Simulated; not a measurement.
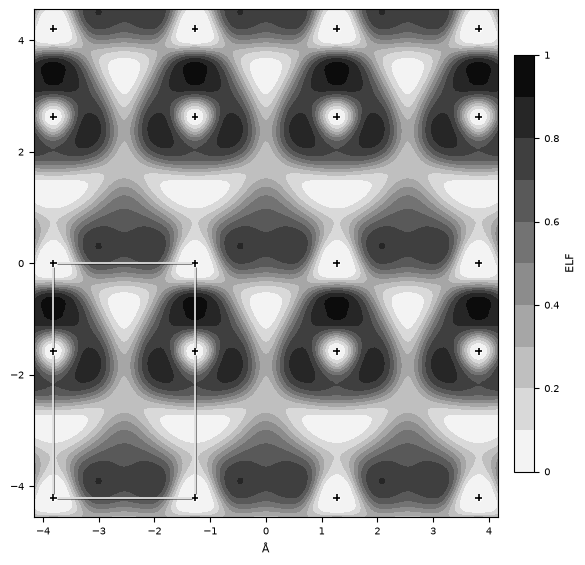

The electron localisation function on a plane through atoms (crosses mark nuclei in the plane).

All numbers below come from DFT r2SCAN, scalar-relativistic, plane waves, PAW.

Candidates:
A. C, a = 2.46 Å, b = 2.46 Å, c = 34.78 Å, α = 90.00°, β = 90.00°, γ = 120.00°. Space group R-3m.
B. BN, a = 2.54 Å, b = 2.54 Å, c = 4.21 Å, α = 90.00°, β = 90.00°, γ = 120.00°. Space group P6₃mc; a cell that goes back to a database of computed crystals (as listed there, or changed since), not necessarily the ambient phase.

Question: Which system is this?

Answer: Candidate B: BN on the (100) plane of the conventional cell, which holds B and N. B–N (1.58 Å): the ELF peaks at about 0.95 between the atoms: a shared but strongly polarised pair.

Cost: one of the runs behind this, the r2SCAN cell relaxation (4 atoms in its input), took 15 s of wall time on one thread of Intel Xeon 6975P-C (Granite Rapids), with a peak memory of 0.44 GiB. The host was shared, so the time is rough. The program was a development build.
